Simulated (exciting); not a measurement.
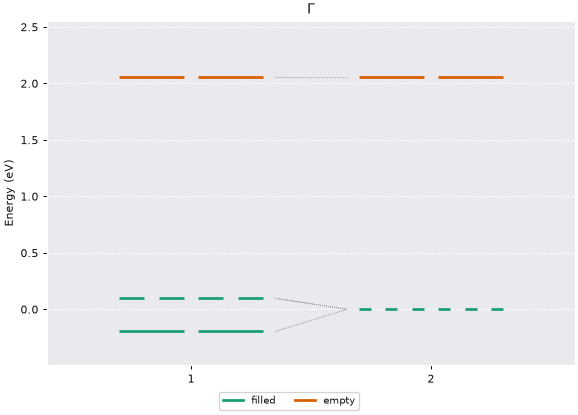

Levels at Γ, each bar one state with spin counted. Zero is the valence top without spin-orbit coupling, and the two sets are aligned on the mean of the six top valence states at Γ.

System: zincblende AlAs, space group F-43m (No. 216), 2 atoms in the primitive cell; cubic a = 5.661 Å. Run without spin-orbit coupling: PBE, all-electron LAPW+lo, shipped species files, valence relativity iora*, 8×8×8 k mesh, Fermi-Dirac smearing of 0.05 eV (exciting sodium). Run with it: PBE, all-electron LAPW+lo, shipped species files, valence relativity iora*, 6×6×6 k mesh, Fermi-Dirac smearing of 0.05 eV (exciting). Neither carries moments.

### Which column includes spin-orbit coupling?

Column 1: it splits levels that are degenerate in column 2.

### How does spin-orbit coupling split the valence top at Γ?

The threefold valence top at Γ (six states with spin) splits into a fourfold level on top and a twofold one 0.29 eV below it, the split-off level.

### What happens to the direct gaps?

The vertical gap goes from 2.05 to 1.96 eV at Γ. A third of the splitting is 0.10 eV, which accounts for the change at Γ: the fourfold level rises by about that much.

LDA, GGA and most meta-GGA functionals understate gaps.

Wall time of the runs with 2 atoms in the input: PBE single point, 2.9 min on one thread of Intel Xeon Platinum 8488C (Sapphire Rapids); PBE band structure with spin-orbit coupling, 3.1 min on one thread of Arm Neoverse V2. Launch command: `OMP_NUM_THREADS=1 exciting_smp`. The times give a sense of scale, and aren't a controlled comparison. The hosts were shared, so the times are rough.
